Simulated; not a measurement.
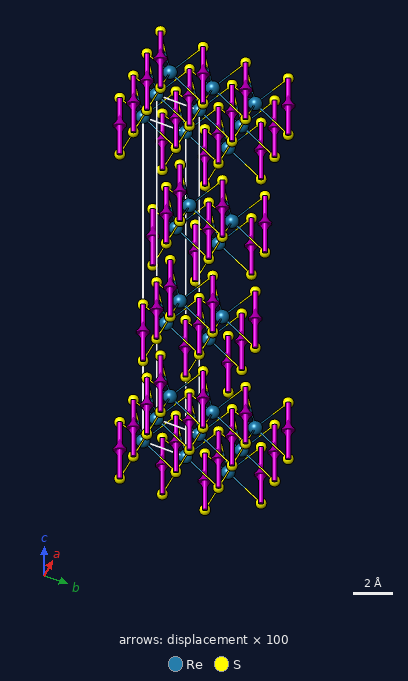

A relaxation of a crystal of ReS2 (a generated structure, set up in R3m). The starting structure is drawn; purple arrows show the displacements (the part carried along by the change of the cell is left out), magnified 100 times.

The picture is a ball-and-stick view of the conventional cell (3 times the calculation's cell), repeated 2 × 2 × 1 with one cell outlined, seen from a free direction. Lengths and directions refer to the drawn axes.

Case: W → Re on all its sites, cell and atoms relaxed.

Method: DFT PBEsol, scalar-relativistic, plane waves, PAW. (plane-wave cutoff 420 eV; k-point mesh 18 × 18 × 18; occupations gaussian; smearing width 0.1 eV; no spin polarisation; cell and atoms relaxed; force threshold 0.01 eV/Å; at most 60 steps)

> Describe the change and its energy.

An S atom moves most relative to the cell: 0.023 Å along +c. By element the largest moves are S 0.023 Å, Re 0.001 Å. Cell: a = b 3.080 → 3.063 Å (−0.6 %), c 18.507 → 18.912 Å (+2.2 %). Volume +1.1 %. The space group stays R3m (No. 160). After 3 accepted moves (4 points after the start) the energy has fallen by 0.7 meV per atom. The largest force component goes from 0.035 to 0.008 eV/Å. Pressure: −0.06 GPa at the start and −0.04 GPa at the end. The SCF was repeated once at an unchanged geometry on a basis and grid sized afresh for the cell, which shifted the energy by 0.1 meV per atom at most. Cost: 3.1 min on 1 thread of Intel(R) Xeon(R) Platinum 8488C (Sapphire Rapids), with other jobs on the host, peak memory 0.89 GiB.
